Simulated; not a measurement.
**Run report: GaAs, geometry relaxation (part 2 of 2)**

The same run, continued: GaAs (F-43m, 2 atoms in the cell); DFT, PBEsol, plane waves, PAW, no spin polarisation; cutoff 420 eV, 1×1×1 k-mesh, Gaussian smearing of 0.02 eV. The structure derives from an entry of the Crystallography Open Database. Some settings of this run were made unusual or wrong on purpose.

Geometry of the input (Å; fractional positions):
```
0.0000  2.8268  2.8268
2.8268  0.0000  2.8268
2.8268  2.8268  0.0000
Ga 0.0000  0.0000  0.0000
As 0.7500  0.7500  0.7500
```

## Output, continued
```
SCF iter   1: F=—  HF=-8550.057902 eV  |F-HF|=—  |Δ(HF+E_count)|=         —  Δρ=5.20e-4  dr2=4.82e-5  ethr=3.81e-7  ⟨swp⟩=2.0  Hψ=116  notcnv=0
preconditioner: auto → LDOS  [insulator: Δε(μ)=2.040 eV  Ē_g=11.192 eV  σ=0.020 eV  W_gap=0.67  n_scr=14 (ndim 8)  ℏωp=12.8 eV  f_vac=0.447  D(μ)=154.26/eV (n_scr^D=6374)  ε∞_Penn≈2.3  β→1.0]
SCF iter   2: F=—  HF=-8550.070877 eV  |F-HF|=—  |Δ(HF+E_count)|=   1.30e-2  Δρ=6.99e-5  dr2=1.59e-5  ethr=1.72e-7  ⟨swp⟩=4.0  Hψ=47  notcnv=0
SCF iter   3: F=—  HF=-8550.070691 eV  |F-HF|=—  |Δ(HF+E_count)|=   1.86e-4  Δρ=6.04e-5  dr2=3.36e-6  ethr=5.69e-8  ⟨swp⟩=2.0  Hψ=28  notcnv=0
SCF iter   4: F=—  HF=-8550.070735 eV  |F-HF|=—  |Δ(HF+E_count)|=   4.42e-5  Δρ=3.41e-5  dr2=1.73e-6  ethr=1.20e-8  ⟨swp⟩=2.0  Hψ=25  notcnv=0
SCF iter   5: F=—  HF=-8550.070871 eV  |F-HF|=—  |Δ(HF+E_count)|=   1.36e-4  Δρ=6.82e-6  dr2=1.33e-7  ethr=6.19e-9  ⟨swp⟩=2.0  Hψ=28  notcnv=0
SCF iter   6: F=—  HF=-8550.070875 eV  |F-HF|=—  |Δ(HF+E_count)|=   3.89e-6  Δρ=3.45e-6  dr2=5.12e-8  ethr=4.74e-10  ⟨swp⟩=2.0  Hψ=33  notcnv=0
SCF iter   7: F=—  HF=-8550.070876 eV  |F-HF|=—  |Δ(HF+E_count)|=   2.49e-7  Δρ=1.94e-6  dr2=1.87e-8  ethr=1.83e-10  ⟨swp⟩=2.0  Hψ=33  notcnv=0
SCF iter   8: F=—  HF=-8550.070876 eV  |F-HF|=—  |Δ(HF+E_count)|=   2.11e-8  Δρ=1.34e-6  dr2=1.00e-8  ethr=6.68e-11  ⟨swp⟩=2.0  Hψ=19  notcnv=0
SCF iter   9: F=—  HF=-8550.070876 eV  |F-HF|=—  |Δ(HF+E_count)|=   6.22e-9  Δρ=1.49e-6  dr2=1.13e-8  ethr=3.57e-11  ⟨swp⟩=1.0  Hψ=18  notcnv=0
SCF iter  10: F=—  HF=-8550.070876 eV  |F-HF|=—  |Δ(HF+E_count)|=   1.52e-8  Δρ=1.20e-6  dr2=6.84e-9  ethr=3.57e-11  ⟨swp⟩=2.0  Hψ=19  notcnv=0
SCF iter  11: F=—  HF=-8550.070876 eV  |F-HF|=—  |Δ(HF+E_count)|=   7.69e-8  Δρ=1.08e-6  dr2=2.71e-9  ethr=2.44e-11  ⟨swp⟩=2.0  Hψ=23  notcnv=0
SCF iter  12: F=—  HF=-8550.070876 eV  |F-HF|=—  |Δ(HF+E_count)|=   7.75e-8  Δρ=3.97e-7  dr2=1.70e-10  ethr=9.67e-12  ⟨swp⟩=2.0  Hψ=23  notcnv=0
SCF iter  13: F=—  HF=-8550.070876 eV  |F-HF|=—  |Δ(HF+E_count)|=   3.20e-8  Δρ=1.37e-7  dr2=1.75e-11  ethr=1.00e-12  ⟨swp⟩=4.0  Hψ=84  notcnv=0
SCF iter  14: F=-8550.070876 eV  HF=-8550.070876 eV  |F-HF|=1.26e-10  |Δ(HF+E_count)|=  3.49e-10  Δρ=3.30e-8  dr2=1.47e-12  ethr=1.00e-12  ⟨swp⟩=5.0  Hψ=72  notcnv=0
smearing: bands 12 to 14 share 4.000 electrons (bands counted from 0; each is filled to between 0.6667 and 0.6667 of a full level; at each k-point the levels lie within 3.9e-14 eV, against a smearing width of 0.0200 eV). These levels lie on atom 1 (counted from 0 in the run's list of atoms), on whose pseudo-atomic orbitals the least share of any combination of these levels is 0.910. The entropy term TS of this state is 0.0309 eV
SCF 19 converged in 14 iterations: F = -8550.070876 eV  dr2 = 1.47e-12
relax step  19: F+E_penalty+E_count = -8550.07087565 eV  Δ(F+E_penalty+E_count) = -7.793e-4 eV  max|allowed force component| = 2.087e-27 eV/Å  Δτ_max = 0.0000 Å  P = +0.008 GPa  Ω = 152.593 Å³  stress off target by 7.79e-3 GPa  SCF on the basis re-selected at this cell (its energy is not comparable with the rows above)  (14 SCF iters)
```

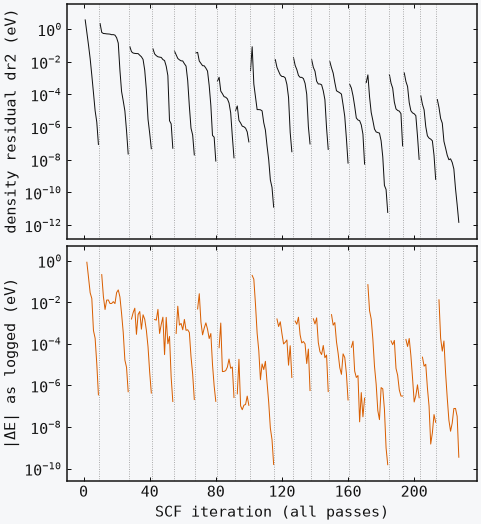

Convergence of the self-consistent field: density residual dr2 and size of the energy change against the SCF iteration. The dotted lines part the SCF passes of the relaxation: geometry steps, rejected trials and re-solves on a re-selected basis. The 19 passes take 9 to 18 iterations each, 227 in all.

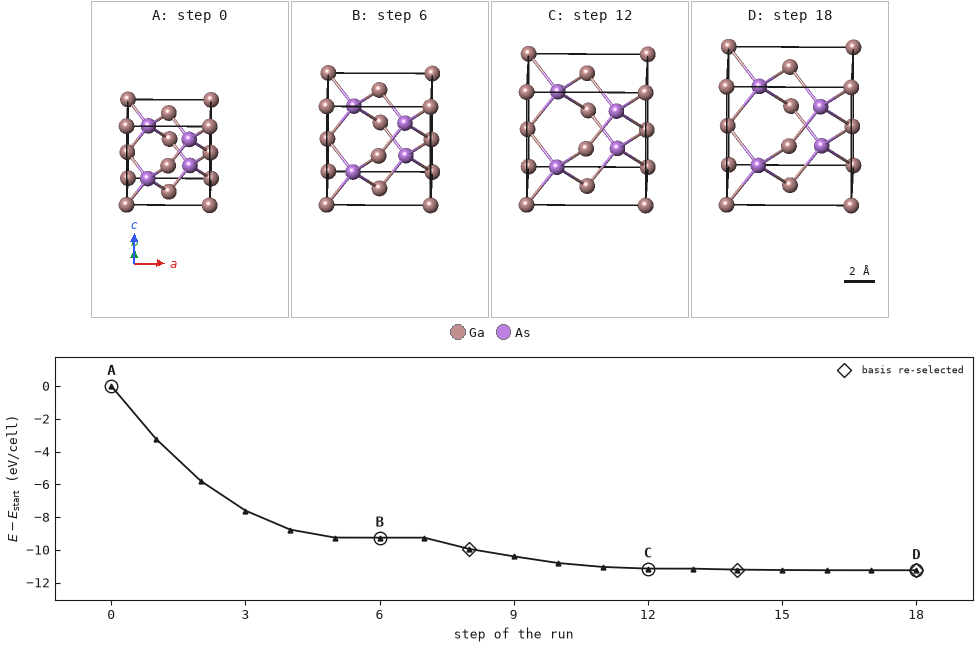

Frames of the relaxation (ball-and-stick view of the cell 4 times as large as that of the calculation, set on its symmetry axes, seen at an oblique angle) above the curves, on which the letters mark them (the first geometry is step 0 here and step 1 in the log).

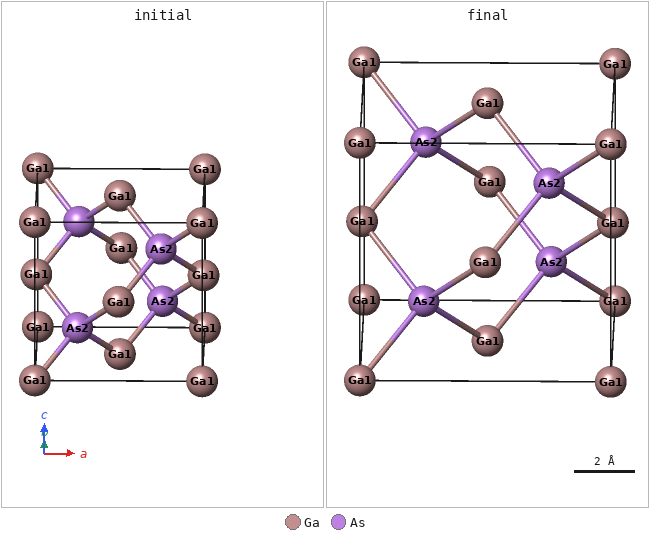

Before (left) and after (right) the relaxation, at one scale (ball-and-stick view of the cell 4 times as large as that of the calculation, set on its symmetry axes, seen at an oblique angle). Over 15 geometry steps the energy falls by 11.246 eV per cell of the calculation. All forces vanish by symmetry, so only the cell relaxes. The pressure goes from 44.74 to 0.01 GPa. The basis was re-selected twice at an unchanged geometry, which shifts the energy a little without any move. The atoms keep their places relative to the cell (all moves are under 0.005 Å). Cell: a = b = c 5.654 → 8.483 Å (+50.0 %). Volume +237.8 %. Distances before and after: Ga1–As2 2.448 → 3.673 Å. Near contacts open: Ga1–As2 (2.45 → 3.67 Å). The space group stays F-43m (No. 216). The energy change given includes the shifts at the re-selections in mid-walk, which come without any move. A last SCF at the same geometry on a re-selected plane-wave basis shifts the energy by −0.8 meV per cell of the calculation. (Atoms are counted from 1 in the order of the input.)

```
basis re-selected at this cell: Δ(F+E_penalty+E_count) = -7.793e-4 eV, ΔP = -0.001 GPa vs the last step (what re-selecting the basis moved, of the pressure what is left beyond the Pulay correction that the steps carried, after the strain that the cell walked since its last selection, with what the two solves' SCF thresholds leave and, on support functions, any second-order correction that the steps lacked; it is no measure of the basis error at this ecutwfc). The dense FFT grid was sized anew with the basis: this SCF ran on 45×45×45 points, the steps before it on 40×40×40, so part of this shift can come from that change (see relax.cell in the input reference). This SCF's stress stands 7.79e-3 GPa from its target on what of the cell is left free (relax.cell.stress_tol is 5.00e-2 GPa) and its largest allowed force component is 2.09e-27 eV/Å (relax.f_tol is 5.00e-3 eV/Å): within both
SCF converged after 14 iterations
Free energy (F): -8550.070876 eV
Harris-Foulkes:  -8550.070876 eV  (|F-HF|=1.26e-10)
Internal energy: -8550.040023 eV  (E = F + TS)
E sigma→0 (E₀):  -8550.055449 eV
Entropy (-TS):   -0.030852 eV (-15.426 meV/atom)
Fermi energy:    -0.368919 eV
--- Per-component energies (eV) ---
  E_band       = -537.493320
  E_kinetic    = 213.486952
  E_local      = -5477.344723  (includes V_loc(G=0)·N_el)
  E_nonlocal   = -248.001657
  E_hartree    = 2635.585671
  E_xc         = -142.390516
  E_vxc        = -130.138604  (∫ρ·V_xc dr)
  E_paw        = -3734.500099  (= ΣΔE_a)
  E_vpaw       = -166.666552  (= ΣTr[D̂ρ^β])
  E_aug_tail   = -0.000096  (compensation charges beyond the density's cutoff)
  E_ewald      = -1798.704962
  E_core_change = 1.829407  (= ΣΔE_core)
  E_smearing   = -0.030852  (= −TS)
  E_closure    = -0.000000  (closes the sum)
  Σ components = -8550.070876   (vs F -8550.070876, Δ=0.00e0)
--- Forces (eV/Å), atoms counted from 1 ---
  atom   1  Ga     0.00000000     0.00000000     0.00000000
  atom   2  As     0.00000000    -0.00000000     0.00000000
  max |Σ_I F_I| component: 6.06e-27 eV/Å
--- Stress (GPa, compression-positive) ---
        0.007788       0.000000       0.000000
        0.000000       0.007788       0.000000
        0.000000       0.000000       0.007788
  P = ⅓ Tr σ = 0.0078 GPa (0.078 kbar)
--- Band table (eV) ---
  k-point 0: bands = ["-34.7715", "-34.7715", "-34.7709", "-34.7709", "-34.7709", "-15.9283", "-15.9283", "-15.9257", "-15.9257", "-15.9257", "-9.2594", "-5.2478", "-0.3750", "-0.3750", "-0.3750", "1.6727", "1.6727", "1.6727"]
--- Relaxed structure (16 steps of the walk, 16 accepted, 3 SCFs on fresh bases) ---
  F+E_penalty+E_count = -8550.07087565 eV   max|allowed force component| = 2.087e-27 eV/Å   (the final SCF, on the basis selected at the relaxed cell)
  cell:  # Å, volume = 152.5934 Å³
    - [1.3146447693455094e-33, 4.24132851387642, 4.24132851387642]
    - [4.24132851387642, 9.320748695755149e-33, 4.24132851387642]
    - [4.24132851387642, 4.24132851387642, 1.7127212569014772e-33]
  atoms:
    - { symbol: Ga, position: [8.270507989385546e-34, -7.477433427279928e-34, -5.235711482715166e-34] }
    - { symbol: As, position: [0.75, 0.75, 0.75] }
```

## Trajectory as extended XYZ (Å, eV, eV/Å), 19 frames, from step=1 to step=19
```
2
Lattice="0.0000 2.8268 2.8268 2.8268 0.0000 2.8268 2.8268 2.8268 0.0000" Properties=species:S:1:pos:R:3:forces:R:3 step=1 energy=-8538.82371 pressure_GPa=44.74
Ga    0.0000    0.0000    0.0000    0.0000   0.0000   0.0000
As    4.2403    4.2403    4.2403    0.0000   0.0000   0.0000
2
Lattice="0.0000 2.9647 2.9647 2.9647 0.0000 2.9647 2.9647 2.9647 0.0000" Properties=species:S:1:pos:R:3:forces:R:3 step=2 energy=-8542.05141 pressure_GPa=66.33
Ga    0.0000    0.0000    0.0000    0.0000   0.0000   0.0000
As    4.4470    4.4470    4.4470    0.0000   0.0000   0.0000
2
Lattice="0.0000 3.1025 3.1025 3.1025 0.0000 3.1025 3.1025 3.1025 0.0000" Properties=species:S:1:pos:R:3:forces:R:3 step=3 energy=-8544.61688 pressure_GPa=43.55
Ga    0.0000    0.0000    0.0000    0.0000   0.0000   0.0000
As    4.6537    4.6537    4.6537    0.0000   0.0000   0.0000
2
Lattice="0.0000 3.2403 3.2403 3.2403 0.0000 3.2403 3.2403 3.2403 0.0000" Properties=species:S:1:pos:R:3:forces:R:3 step=4 energy=-8546.42764 pressure_GPa=27.34
Ga    0.0000    0.0000    0.0000    0.0000   0.0000   0.0000
As    4.8604    4.8604    4.8604    0.0000   0.0000   0.0000
2
Lattice="0.0000 3.3781 3.3781 3.3781 0.0000 3.3781 3.3781 3.3781 0.0000" Properties=species:S:1:pos:R:3:forces:R:3 step=5 energy=-8547.58951 pressure_GPa=14.31
Ga    0.0000    0.0000    0.0000    0.0000   0.0000   0.0000
As    5.0671    5.0671    5.0671    0.0000   0.0000   0.0000
2
Lattice="0.0000 3.5159 3.5159 3.5159 0.0000 3.5159 3.5159 3.5159 0.0000" Properties=species:S:1:pos:R:3:forces:R:3 step=6 energy=-8548.07625 pressure_GPa=1.68
Ga    0.0000    0.0000    0.0000    0.0000   0.0000   0.0000
As    5.2738    5.2738    5.2738    0.0000   0.0000   0.0000
2
Lattice="0.0000 3.5360 3.5360 3.5360 0.0000 3.5360 3.5360 3.5360 0.0000" Properties=species:S:1:pos:R:3:forces:R:3 step=7 energy=-8548.08266 pressure_GPa=-0.25
Ga    0.0000    0.0000    0.0000    0.0000   0.0000   0.0000
As    5.3040    5.3040    5.3040    0.0000   0.0000   0.0000
2
Lattice="0.0000 3.5334 3.5334 3.5334 0.0000 3.5334 3.5334 3.5334 0.0000" Properties=species:S:1:pos:R:3:forces:R:3 step=8 energy=-8548.08285 pressure_GPa=0.00
Ga    0.0000    0.0000    0.0000    0.0000   0.0000   0.0000
As    5.3001    5.3001    5.3001    0.0000   0.0000   0.0000
2
Lattice="0.0000 3.5334 3.5334 3.5334 0.0000 3.5334 3.5334 3.5334 0.0000" Properties=species:S:1:pos:R:3:forces:R:3 step=9 energy=-8548.76612 pressure_GPa=10.88
Ga    0.0000    0.0000    0.0000    0.0000   0.0000   0.0000
As    5.3001    5.3001    5.3001    0.0000   0.0000   0.0000
2
Lattice="0.0000 3.6383 3.6383 3.6383 0.0000 3.6383 3.6383 3.6383 0.0000" Properties=species:S:1:pos:R:3:forces:R:3 step=10 energy=-8549.22387 pressure_GPa=7.47
Ga    0.0000    0.0000    0.0000    0.0000   0.0000   0.0000
As    5.4575    5.4575    5.4575    0.0000   0.0000   0.0000
2
Lattice="0.0000 3.7762 3.7762 3.7762 0.0000 3.7762 3.7762 3.7762 0.0000" Properties=species:S:1:pos:R:3:forces:R:3 step=11 energy=-8549.63211 pressure_GPa=4.33
Ga    0.0000    0.0000    0.0000    0.0000   0.0000   0.0000
As    5.6642    5.6642    5.6642    0.0000   0.0000   0.0000
2
Lattice="0.0000 3.9140 3.9140 3.9140 0.0000 3.9140 3.9140 3.9140 0.0000" Properties=species:S:1:pos:R:3:forces:R:3 step=12 energy=-8549.87183 pressure_GPa=2.14
Ga    0.0000    0.0000    0.0000    0.0000   0.0000   0.0000
As    5.8709    5.8709    5.8709    0.0000   0.0000   0.0000
2
Lattice="0.0000 4.0518 4.0518 4.0518 0.0000 4.0518 4.0518 4.0518 0.0000" Properties=species:S:1:pos:R:3:forces:R:3 step=13 energy=-8549.97076 pressure_GPa=0.37
Ga    0.0000    0.0000    0.0000    0.0000   0.0000   0.0000
As    6.0777    6.0777    6.0777    0.0000   0.0000   0.0000
2
Lattice="0.0000 4.0826 4.0826 4.0826 0.0000 4.0826 4.0826 4.0826 0.0000" Properties=species:S:1:pos:R:3:forces:R:3 step=14 energy=-8549.97364 pressure_GPa=-0.03
Ga    0.0000    0.0000    0.0000    0.0000   0.0000   0.0000
As    6.1240    6.1240    6.1240    0.0000   0.0000   0.0000
2
Lattice="0.0000 4.0826 4.0826 4.0826 0.0000 4.0826 4.0826 4.0826 0.0000" Properties=species:S:1:pos:R:3:forces:R:3 step=15 energy=-8550.03321 pressure_GPa=0.81
Ga    0.0000    0.0000    0.0000    0.0000   0.0000   0.0000
As    6.1240    6.1240    6.1240    0.0000   0.0000   0.0000
2
Lattice="0.0000 4.1476 4.1476 4.1476 0.0000 4.1476 4.1476 4.1476 0.0000" Properties=species:S:1:pos:R:3:forces:R:3 step=16 energy=-8550.05808 pressure_GPa=0.43
Ga    0.0000    0.0000    0.0000    0.0000   0.0000   0.0000
As    6.2214    6.2214    6.2214    0.0000   0.0000   0.0000
2
Lattice="0.0000 4.2250 4.2250 4.2250 0.0000 4.2250 4.2250 4.2250 0.0000" Properties=species:S:1:pos:R:3:forces:R:3 step=17 energy=-8550.06978 pressure_GPa=0.07
Ga    0.0000    0.0000    0.0000    0.0000   0.0000   0.0000
As    6.3375    6.3375    6.3375    0.0000   0.0000   0.0000
2
Lattice="0.0000 4.2413 4.2413 4.2413 0.0000 4.2413 4.2413 4.2413 0.0000" Properties=species:S:1:pos:R:3:forces:R:3 step=18 energy=-8550.07010 pressure_GPa=0.01
Ga    0.0000    0.0000    0.0000    0.0000   0.0000   0.0000
As    6.3620    6.3620    6.3620    0.0000   0.0000   0.0000
2
Lattice="0.0000 4.2413 4.2413 4.2413 0.0000 4.2413 4.2413 4.2413 0.0000" Properties=species:S:1:pos:R:3:forces:R:3 step=19 energy=-8550.07088 pressure_GPa=0.01
Ga    0.0000    0.0000    0.0000    0.0000   0.0000   0.0000
As    6.3620    6.3620    6.3620    0.0000   0.0000   0.0000
```

## Outcome

- outcome: converged
- space group (tolerance 0.01 Å): F-43m (216)
- electrons treated: 28
- free energy: −8550.0709 eV
- Fermi energy: −0.369 eV
- gap on the k-point mesh: none (metallic)
- pressure: 0.01 GPa
- final volume: 152.59 Å³
- largest force (length of the vector) at the end: under 0.001 eV/Å
- final cell: a = 5.998 Å, b = 5.998 Å, c = 5.998 Å, α = 60.00°, β = 60.00°, γ = 60.00°
- hardware: 1 thread of Intel Xeon (Granite Rapids), 32 GiB of memory available, shared host
- wall time: 8.9 s
- peak memory: 0.44 GiB

## Diagnosis

A setting was made wrong on purpose: one k-point for a small cell (`kpoints.mp_grid.grid`). One point cannot sample the zone of a small cell. The run converged all the same; its numbers are those of the faulty input and shouldn't be used.
